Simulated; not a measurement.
## C: 5 runs along one coordinate

System: C (P-1, 4 atoms in the cell).
Method: DFT r2SCAN, scalar-relativistic, plane waves, PAW, no spin polarisation.

The 5 runs differ only in the geometry, by an even scaling of the cell at fixed fractional positions. The structure derives from an entry of the Crystallography Open Database.

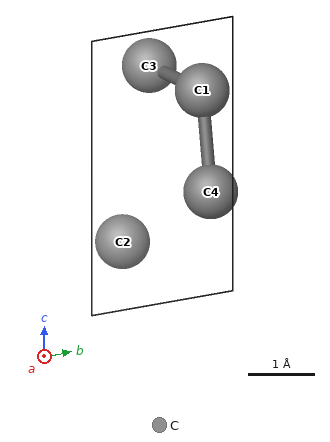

Figure 1. The structure of run 3 (ball-and-stick view of the cell of the calculation, along the a axis; atoms are numbered from 1 in the order of the input).

## Input of run 3
```yaml
crystal:
  lattice:
    - [0.0, -1.7801161419, -1.7801161419]
    - [-1.7801161419, 0.0, -1.7801161419]
    - [1.7801161419, 1.7801161419, -3.5602322838]
  atoms:
    - { symbol: C, position: [0.7249113929, 0.7823424657, 0.7499999898] }
    - { symbol: C, position: [0.2750886071, 0.2176575343, 0.2500000102] }
    - { symbol: C, position: [0.3499113929, 0.4073424657, 0.8749999898] }
    - { symbol: C, position: [0.9000886071, 0.8426575343, 0.3750000102] }
basis:
  ecutwfc: 520.0
kpoints:
  mp_grid: { grid: [12, 12, 10] }
hamiltonian:
  xc: r2scan
scf:
  occupations: { method: gaussian, width: 0.05 }
output:
  forces: true
  stress: true
  eigenvalues: true
```

Command:
```bash
dft run input.yaml --threads 1 --pin off --max-ram 2048MiB --backend cpu --events-out ev --progress --plain --runs-dir out
```

Run 2 differs from it as follows:
```diff
-    - [0.0, -1.7801161419, -1.7801161419]
-    - [-1.7801161419, 0.0, -1.7801161419]
-    - [1.7801161419, 1.7801161419, -3.5602322838]
+    - [0.0, -1.7578646901, -1.7578646901]
+    - [-1.7578646901, 0.0, -1.7578646901]
+    - [1.7578646901, 1.7578646901, -3.5157293803]
```

## Results, with one run withheld

```csv
run,volume per atom (Å³),"free energy per atom, from the lowest run given (meV)",pressure (GPa),gap on the mesh (eV)
1,5.228,47.13,39.01,4.43
2,5.432,?,?,?
3,5.641,0.00,−0.18,4.26
4,5.855,10.99,−15.80,4.17
5,6.075,42.09,−29.19,4.09
```

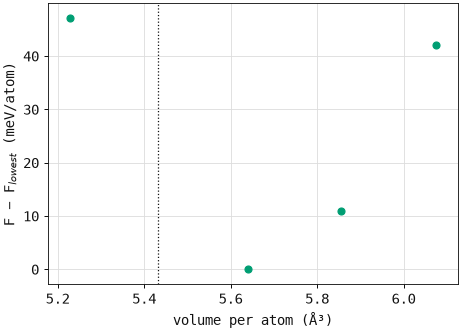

Figure 2. Free energy per atom of the runs given; the dotted line marks run 2.

What should run 2 give?

A quadratic polynomial in V^(−2/3) (the Birch–Murnaghan form), fitted to the 4 runs given, misses them by at most 0.06 meV per atom. With x = V^(−2/3) − 0.31393 Å⁻², it reads F = 0.52456 − 638.07 x + 1.7845e+05 x² (meV per atom). At run 2 it gives 11.08 meV per atom, and the run itself gives 11.28. The slope of the fit gives a pressure −dF/dV of 17.93 GPa there, and the run prints 17.99 GPa. The two needn't agree exactly: the fit is approximate, and the printed stress carries an error of its own. The fit has its minimum at 5.637 Å³ per atom, where V d²F/dV² gives 449 GPa. Cell shape and fractional positions are held, so this is the stiffness under even scaling; the relaxed bulk modulus wasn't computed. The gap on the mesh goes, without turning, from 4.43 eV in run 1 to 4.09 eV in run 5; run 2 has 4.35 eV. These are gaps of this functional on this mesh, which can miss the band edges; they aren't the measured gap.

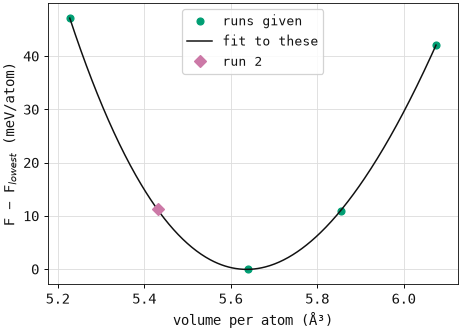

Figure 3. The fit and the withheld run.

## Output, shortened to warnings, some set-up lines, iterations and results (run 2)
```
Basis set: ecut = 520 eV, 555 PW (Γ), exchange–correlation on 80×80×144 points (64 copies of the dense FFT grid, shifted against one another)
Symmetry: 2 space group operations
k-points: 724 of 1440
Initial density: superposition of atomic densities (neutral atoms: chi_scale 0, normalization atom), corrected by the library's trained network
[...]
SCF iter   1: F=—  HF=-1005.906294 eV  |F-HF|=—  |Δ(HF+E_count)|=         —  Δρ=9.26e-3  dr2=5.31e-3  dr2_τ=8.56e-1  ethr=1.77e-3  ⟨swp⟩=5.8  Hψ=52162  notcnv=0
SCF iter   2: F=—  HF=-1006.026160 eV  |F-HF|=—  |Δ(HF+E_count)|=   1.20e-1  Δρ=5.82e-3  dr2=2.05e-3  dr2_τ=1.33e-4  ethr=3.32e-5  ⟨swp⟩=2.0  Hψ=23186  notcnv=0
SCF iter   3: F=—  HF=-1006.026271 eV  |F-HF|=—  |Δ(HF+E_count)|=   1.11e-4  Δρ=1.65e-3  dr2=1.91e-4  dr2_τ=3.20e-5  ethr=1.28e-5  ⟨swp⟩=2.1  Hψ=14383  notcnv=0
SCF iter   4: F=—  HF=-1006.026319 eV  |F-HF|=—  |Δ(HF+E_count)|=   4.76e-5  Δρ=3.31e-4  dr2=1.08e-5  dr2_τ=9.35e-7  ethr=1.19e-6  ⟨swp⟩=2.3  Hψ=14589  notcnv=0
SCF iter   5: F=—  HF=-1006.026321 eV  |F-HF|=—  |Δ(HF+E_count)|=   1.46e-6  Δρ=9.79e-5  dr2=6.69e-7  dr2_τ=1.23e-7  ethr=6.72e-8  ⟨swp⟩=2.3  Hψ=12524  notcnv=0
SCF iter   6: F=-1006.026321 eV  HF=-1006.026321 eV  |F-HF|=1.77e-8  |Δ(HF+E_count)|=   8.96e-7  Δρ=1.95e-5  dr2=2.43e-8  dr2_τ=3.54e-9  ethr=6.25e-10  ⟨swp⟩=6.2  Hψ=44078  …
SCF 1 converged in 6 iterations: F = -1006.026321 eV  dr2 = 2.43e-8
SCF converged after 6 iterations
Free energy (F): -1006.026321 eV
Harris-Foulkes:  -1006.026321 eV  (|F-HF|=1.77e-8)
Internal energy: -1006.026321 eV  (E = F + TS)
E sigma→0 (E₀):  -1006.026321 eV
Fermi energy:    16.347314 eV
--- Per-component energies (eV) ---
  E_band       = 69.092513
  E_kinetic    = 374.214063
  E_local      = -234.941387  (includes V_loc(G=0)·N_el)
  E_nonlocal   = 106.124085
  E_hartree    = 51.825674
  E_xc         = -193.273126
  E_vxc        = -267.158808  (∫ρ·V_xc dr)
  E_paw        = -403.357744  (= ΣΔE_a)
  E_vpaw       = -26.880491  (= ΣTr[D̂ρ^β])
  E_aug_tail   = 0.000015  (compensation charges beyond the density's cutoff)
  E_vtau       = 14.083867  (kinetic-family band-sum trace: ∫τ·v_τ [+ j·A + Jᵃ·Aᵃ] dr)
  E_ewald      = -706.518807
  E_core_change = -0.099095  (= ΣΔE_core)
  E_smearing   = -0.000000  (= −TS)
  E_closure    = -0.000000  (closes the sum)
  Σ components = -1006.026321   (vs F -1006.026321, Δ=0.00e0)
--- Forces (eV/Å), atoms counted from 1 ---
  atom   1  C      0.80003266    -0.64411722     0.21243846
  atom   2  C     -0.81405938     0.60978127    -0.15089847
  atom   3  C      0.81405938    -0.60978127     0.15089847
  atom   4  C     -0.80003266     0.64411722    -0.21243846
  max |Σ_I F_I| component: 0.00e0 eV/Å
--- Stress (GPa, compression-positive) ---
       16.839717       0.611270      -0.130218
        0.611270      17.859342       0.222543
       -0.130217       0.222544      19.273291
  P = ⅓ Tr σ = 17.9908 GPa (179.908 kbar)
```

Run times: 5 timed runs behind this (r2SCAN single point; inputs of 4 atoms) took 19 to 25 s of wall time each (median 20 s), on one thread of Arm Neoverse V2. The hosts were shared with other jobs. The program was a development build.
